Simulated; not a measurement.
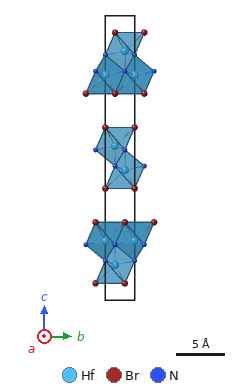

Starting structure of crystalline HfBrN (built on the database structure type). A polyhedral model of the conventional cell (3 times the calculation's cell), seen along the a axis. Lengths and directions refer to the drawn axes.

Level of theory: DFT, r2SCAN+rVV10, plane waves, PAW.

Input file:
```yaml
crystal:
  lattice:
    - [1.7959915641, 1.036916213, 10.089583815]
    - [-1.7959915641, 1.036916213, 10.089583815]
    - [0.0, -2.0738324259, 10.089583815]
  atoms:
    - { symbol: Hf, position: [0.2091654719, 0.2091654719, 0.2091654719] }
    - { symbol: Hf, position: [0.7908345281, 0.7908345281, 0.7908345281] }
    - { symbol: Br, position: [0.3926754851, 0.3926754851, 0.3926754851] }
    - { symbol: Br, position: [0.6073245149, 0.6073245149, 0.6073245149] }
    - { symbol: "N", position: [0.1382232507, 0.1382232507, 0.1382232507] }
    - { symbol: "N", position: [0.8617767493, 0.8617767493, 0.8617767493] }
kpoints:
  mp_grid: { grid: [8, 8, 8] }
hamiltonian:
  xc: r2scan
  dispersion: rvv10
scf:
  occupations: { method: fermi_dirac, width: 0.03 }
relax:
  f_tol: 0.01
  cell: {}
  max_steps: 120
output:
  write_density: true
  write_potential: true
  elf: true
  volumetric_format: npy
```

Command:
```bash
dft run input.yaml --threads 2 --pin off --max-ram 2211MiB --backend cpu --events-out ev --progress --plain --runs-dir out
```

Question: Predict the outcome.

Answer: The energy falls by 3.5 meV per atom in 5 accepted moves (6 points after the start). Largest force component: 0.2 eV/Å at the start, 0.0014 eV/Å at the end. Pressure: 1.18 GPa at the start and 0.00 GPa at the end. The SCF was repeated once at an unchanged geometry on a basis and grid sized afresh for the cell, which shifted the energy by 0.1 meV per atom at most. The largest moves relative to the cell, 0.12 Å, are those of Br3 and Br4. Br3 goes along −c. Largest moves by element: Br 0.12 Å, Hf 0.04 Å, N 0.03 Å. Cell: a = b 3.592 → 3.603 Å (+0.3 %), c 30.269 → 29.347 Å (−3.0 %). Volume −2.5 %. Among the contacts that change: Hf1–Br4 2.855 → 2.867 Å, Hf1–Hf2 3.305 → 3.315 Å, Hf1–N6 2.117 → 2.124 Å, Hf1–N5 2.147 → 2.151 Å. The space group stays R-3m (No. 166).

The end point in the same view:

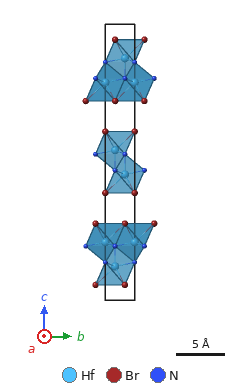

Time and hardware: the r2SCAN+rVV10 relaxation behind this (6 atoms in its input) took 2.2 min of wall time on 2 threads of Arm Neoverse V2, with a peak memory of 0.99 GiB. The host was shared, so the time is rough. The program was a development build.
